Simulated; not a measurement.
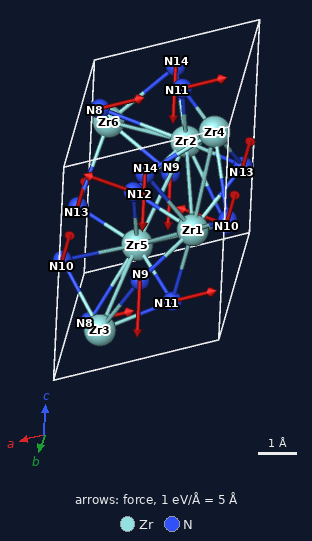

Starting geometry of a crystal of Zr$_{3}$N$_{4}$ (set up in I-43d) with the computed forces as red arrows. The picture is a ball-and-stick view of the cell of the calculation, seen from a free direction.

Method: DFT, PBE, plane-wave PAW, default files, scalar-relativistic. Settings: plane-wave cutoff 420 eV; k-point mesh 6 × 6 × 6; occupations fermi dirac; smearing width 0.02 eV; no spin polarisation; atoms relaxed in a fixed cell; force threshold 0.02 eV/Å; at most 60 steps.

> What follows when this structure is relaxed?

It isn't relaxed: the largest force vector, on N atoms, is 0.32 eV/Å. The atoms end up moving mostly along the starting forces (cosine between the two patterns 1.00). The energy falls by 6.4 meV per atom in 2 accepted moves (3 points after the start). The largest force component goes from 0.18 to 0.012 eV/Å. 1 step only repeated the SCF at the same geometry. The largest moves, 0.067 Å, are those of N atoms. Zr stays in place. The cell stays as it was. Near-neighbour distances that change, for instance: N–Zr 2.488 → 2.443 Å, N–Zr 2.192 → 2.230 Å. The space group stays I-43d (No. 220).

Time and hardware: the run behind this (14 atoms in its input) took 18 s of wall time on 4 threads of Intel Xeon Platinum 8259CL (Skylake/Cascade Lake), with a peak memory of 0.74 GiB. The host was shared with other jobs. The program was a development build.
